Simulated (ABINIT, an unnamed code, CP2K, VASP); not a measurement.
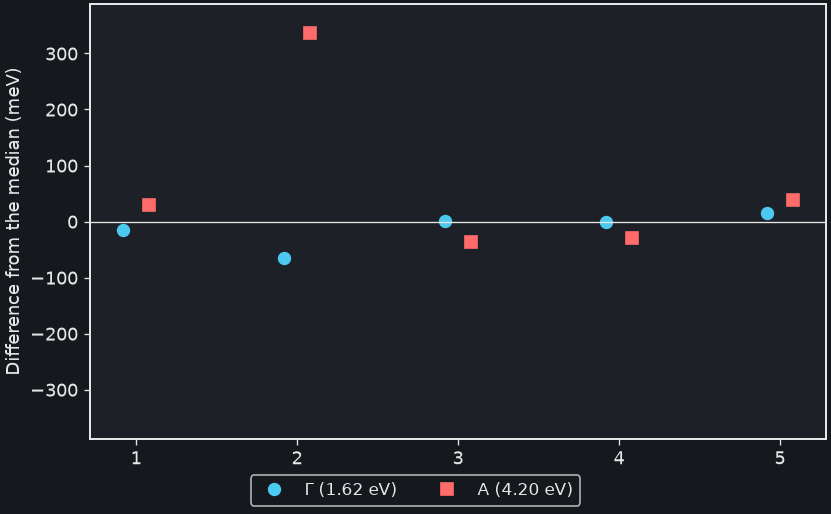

Lowest conduction level at each named k point, counted from the valence-band top at A, for La2O3, space group P1 (No. 1), 5 atoms in the cell, atoms moved at random, drawn with an rms of 0.05 Å; a = 6.37 Å, b = 6.37 Å, c = 3.29 Å, α = 90.00°, β = 90.00°, γ = 120.00°. Five runs by four programs used PBE (no spin polarisation, no spin-orbit coupling) on the same cell and 5×5×8 k mesh. The plot shows each result less the median of the plane-wave and all-electron runs, which the legend gives. In reduced coordinates of the cell that was run, A is (0, 0, 0.5).

The programs are ABINIT, the unnamed code, unnamed-code LAPW, CP2K and VASP. Which number lies farthest out, and which program is it likely to be?

Number 2, off by +337 meV at A; it is CP2K (local basis). The numbers: 1 ABINIT; 2 CP2K; 3 the unnamed code; 4 unnamed-code LAPW; 5 VASP.

The plane-wave and all-electron programs (unnamed code, VASP, ABINIT and unnamed-code LAPW) agree within 76 meV at these points. CP2K departs by up to +337 meV (at A).

| program | kind | valence electrons | Γ (eV) | A (eV) |
| --- | --- | --- | --- | --- |
| ABINIT | plane waves | 40 | 1.603 | 4.227 |
| CP2K | local basis | 40 | 1.553 | 4.534 |
| unnamed code | plane waves | 40 | 1.619 | 4.160 |
| unnamed-code LAPW | all-electron | – | 1.616 | 4.167 |
| VASP | plane waves | 40 | 1.632 | 4.235 |

Settings. JTH PAW PBE v2.0, 626 eV cutoff, Fermi-Dirac smearing of 0.05 eV (ABINIT). GTH_POTENTIALS La GTH-PBE-q11; POTENTIAL_UZH O GTH-PBE-q6; TZVP-MOLOPT-SR-GTH, TZVP-MOLOPT-PBE-GTH basis, Fermi-Dirac smearing of 0.05 eV (CP2K). Unnamed-code PAW, 420 eV cutoff, Fermi-Dirac smearing of 0.05 eV (unnamed code). all-electron LAPW, Fermi-Dirac smearing of 0.05 eV (unnamed code). VASP PAW PBE potentials, release 64 (La, O), 520 eV cutoff, Fermi-Dirac smearing of 0.05 eV (VASP 6.6.1).

Spin-orbit coupling is left out, which matters for La. Semilocal functionals put the empty 4f levels of La too low. LDA, GGA and most meta-GGA functionals understate gaps. The cell comes from a database of computed structures, and whether it is the stable form of this composition wasn't checked. CP2K: the basis of atomic orbitals isn't converged, which shifts gaps and empty levels.

Wall time of the runs with 5 atoms in the input: PBE single point in the unnamed code (2 runs), 35 s to 2 min each on 2 to 4 threads. The times give a sense of scale. The hosts were shared, and the unnamed code was a development build.
